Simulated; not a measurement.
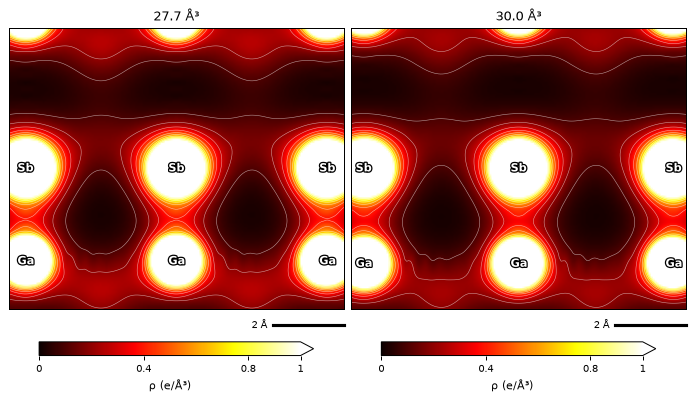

GaSb. The valence charge density (pseudo) of cells scaled evenly to different volumes (given per atom above each panel), on the (010) plane of each (indices in the axes of the cell below), at one length scale and on one colour scale.

A structure from a database of computed crystals, not necessarily the ambient phase.

The calculation used an electronic-structure code, Kohn-Sham DFT of a periodic cell, PBE, built-in PAW.

Core electrons are frozen (PAW), and the valence fields are smoothed inside the atomic spheres.

The largest cell:

```
Sb Ga
1.0
     4.37737    0.00000    0.00000
    -2.18869    3.79092    0.00000
     0.00000    0.00000    7.22683
Sb Ga
2 2
Cartesian
  0.0000 2.5273 2.7044
  2.1887 1.2636 6.3178
  0.0000 2.5273 0.0049
  2.1887 1.2636 3.6183
```

| volume (Å³/atom) | Ga–Sb contact in the plane (Å) | ρ at its midpoint (e/Å³) | pressure (GPa) | 
| --- | --- | --- | --- |
| 27.67 | 2.628 | 0.438 | 4.3 | 
| 28.25 | 2.647 | ? | ? | 
| 29.98 | 2.700 | 0.402 | 0.0 | 

Q: What values belong in the row with question marks?

A: Over the known rows ln ρ falls by 1.19 per Å of Ga–Sb distance (the line through the two), which gives 0.428 e/Å³ at 2.647 Å; the calculation gives 0.428 e/Å³. For the pressure, a straight line in volume between the neighbouring rows gives 3.2 GPa; the calculation gives 3.0.

Run times: 3 timed runs behind this (PBE single point; inputs of 4 atoms) needed 5.9 to 7.2 s of wall time each, on 2 threads of Arm Neoverse V1. Launch command: `dft run input.yaml --threads 2 --pin off --max-ram 5120MiB --backend cpu --events-out ev --progress --plain --runs-dir out`. The hosts were shared with other jobs. The program was a development build.
